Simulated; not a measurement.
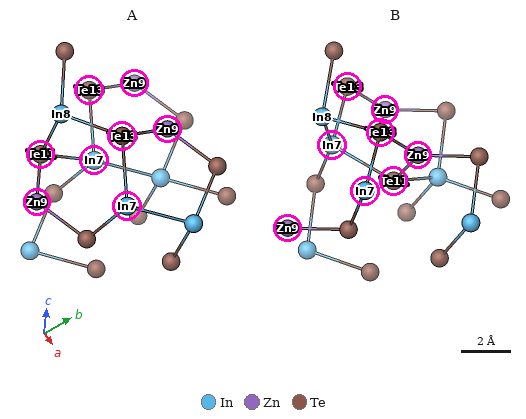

The two relaxed end points of a path for a defect cell of composition Zn₂In₄Te₇ with a Te vacancy (13 atoms in the cell). Style: ball-and-stick. Shown: the atoms within 5.6 Å of the middle of the path, slightly off an axis. The atoms that move most are ringed. Bonds to atoms that aren't drawn are left out.

These are results of an electronic-structure code, DFT, PAW plane waves, PBEsol, not measurements.

Input
```yaml
crystal:
  lattice:
    - [0.0, 6.145947, -2.5e-07]
    - [6.145947, 0.0, -2.5e-07]
    - [6.1459465, 6.1459465, -12.2878785]
  atoms:
    - { symbol: In, position: [0.50503443, 0.49977033, 0.0002157] }
    - { symbol: In, position: [0.74738804, 0.24440415, 0.2523648] }
    - { symbol: Zn, position: [-0.00050747, -0.0004689, -0.00100541] }
    - { symbol: Te, position: [0.37594482, 0.37611486, 0.37503292] }
    - { symbol: Te, position: [0.62672368, 0.12519451, 0.12516141] }
    - { symbol: Te, position: [0.12083031, 0.62304374, 0.12441748] }
    - { symbol: In, position: [0.49761573, 0.49717236, 0.50255911] }
    - { symbol: In, position: [0.75034261, 0.24854579, 0.74968293] }
    - { symbol: Zn, position: [-0.00044933, -0.00251103, 0.4990771] }
    - { symbol: Te, position: [0.37096688, 0.37385882, 0.87629368] }
    - { symbol: Te, position: [0.62080839, 0.12267173, 0.62594559] }
    - { symbol: Te, position: [0.8758735, 0.87722807, 0.87749158] }
    - { symbol: Te, position: [0.12156787, 0.62642135, 0.62539373] }
kpoints:
  mp_grid: { grid: [3, 3, 1] }
magnetization:
  spin_polarized: false
scf:
  occupations: { method: cold, width: 0.15 }
hamiltonian:
  pseudopotentials: { kind: paw }
  xc: pbesol
basis:
  ecutwfc: 420
neb:
  images: 5
  relax_end_points: true
  climbing: true
  f_tol: 0.1
  max_iterations: 40
  order_check: false
  final_atoms:
    - { symbol: In, position: [0.50503443, 0.49977033, 0.0002157] }
    - { symbol: In, position: [0.74738804, 0.24440415, 0.2523648] }
    - { symbol: Zn, position: [-0.00050747, -0.0004689, -0.00100541] }
    - { symbol: Te, position: [0.37594482, 0.37611486, 0.37503292] }
    - { symbol: Te, position: [0.62672368, 0.12519451, 0.12516141] }
    - { symbol: Te, position: [0.12083031, 0.62304374, 0.12441748] }
    - { symbol: In, position: [0.49761573, 0.49717236, 0.50255911] }
    - { symbol: In, position: [0.75034261, 0.24854579, 0.74968293] }
    - { symbol: Zn, position: [-0.00044933, -0.00251103, 0.4990771] }
    - { symbol: Te, position: [0.37096688, 0.37385882, 0.87629368] }
    - { symbol: Te, position: [0.8712254, 0.86953757, 0.37475286] }
    - { symbol: Te, position: [0.8758735, 0.87722807, 0.87749158] }
    - { symbol: Te, position: [0.12156787, 0.62642135, 0.62539373] }
```

Launched with:
```bash
dft run input.yaml --threads 4 --pin off --max-ram 8192MiB --backend cpu --events-out ev --progress --plain --runs-dir out
```

Question: What barrier does the band find between them, and by what path?

Answer: The two ends have nearly the same energy, and the highest point, image 3, lies 1.63 eV above the start. A Te atom travels furthest, 3.94 Å from end to end, along [1 3 −1], on a path that bends up to 0.96 Å away from the straight line. At the highest image its nearest neighbour (Zn) is 2.64 Å away, against 2.58 Å at the start, and the surrounding atoms stand up to 1.25 Å off the mean of their end positions. The band converged in 20 iterations. The largest component of the band force went from 340 to 0.051 eV/Å. The climbing image converged on the top of the path. Its curvatures weren't checked. The force threshold of 0.1 eV/Å is loose, so the barrier is approximate.

Energies of the converged images:

```
image  path (Å)  E (eV)
    0      0.00   0.000
    1      1.39   0.694
    2      2.78   1.050
    3      4.17   1.629
    4      5.31   1.022
    5      6.46   0.470
    6      7.60   0.004
```

The geometry at the top of the path:

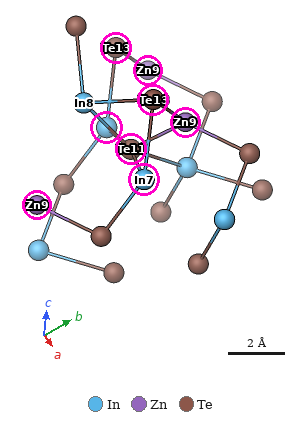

Limits of the set-up: the periodic images lie only 6.1 Å apart, so the values are limited by the cell's size.

The run took 16 min on 4 threads of Intel(R) Xeon(R) Platinum 8488C (Sapphire Rapids), on a shared host, peak memory 2.3 GiB.
